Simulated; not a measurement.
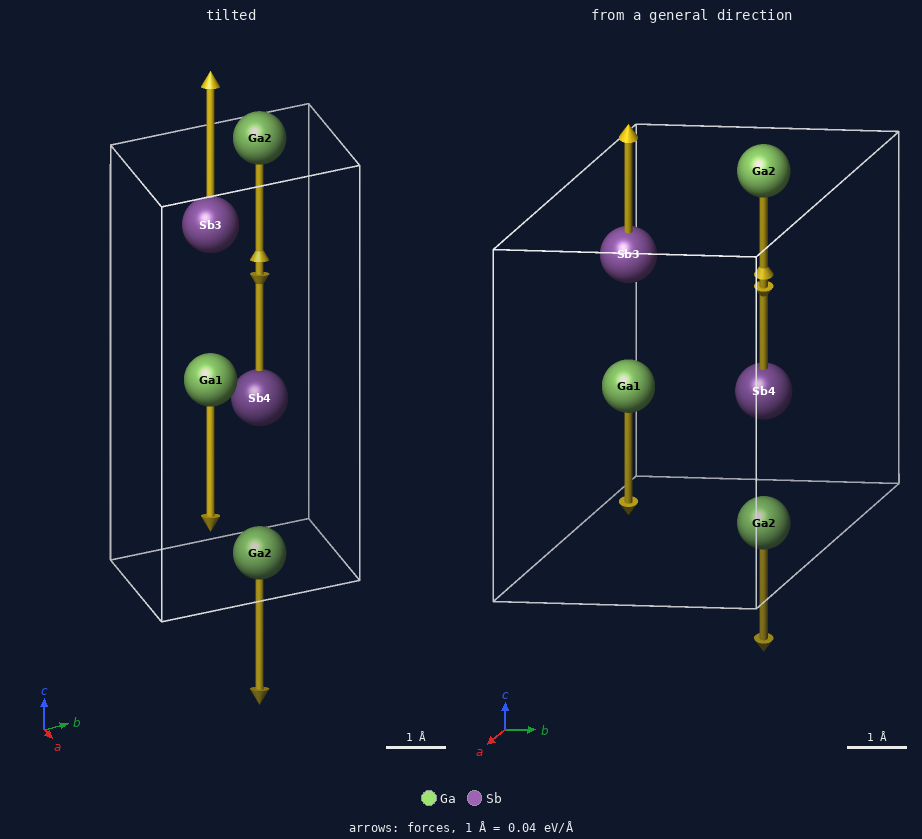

We look at a spheres-only model of the crystal slightly off an axis and from a general direction. Lines trace the edges of the simulation cell. The arrows are the computed forces on the atoms.

System: GaSb. Run with an electronic-structure code, DFT PBE, scalar-relativistic, plane waves, PAW and these settings: plane waves to 420 eV, 12×12×8 k-mesh, Gaussian smearing of 0.15 eV, no spin polarisation.

Q: Is the structure at rest?

A: No. The atoms still feel forces of up to about 0.09 eV/Å, above a usual threshold of 0.01 to 0.03 eV/Å.

Q: Which atom is pushed hardest?

A: Ga1, Ga2, Sb3 and Sb4, about 0.09 eV/Å.

Q: Average the force magnitudes by element.

A: Mean magnitudes: about Ga 0.09 eV/Å, Sb 0.09 eV/Å.

Its origin is a structure listed in the Materials Project. The cell was then strained or its atoms displaced on purpose. It was run through an electronic-structure code as a DFT input.

Cost: the PBE single point behind this (4 atoms in its input) needed 23 s (wall time) on 2 threads of Intel Xeon at 2.7 GHz, with a peak memory of 0.6 GiB. The host was shared, and the program was a development build.
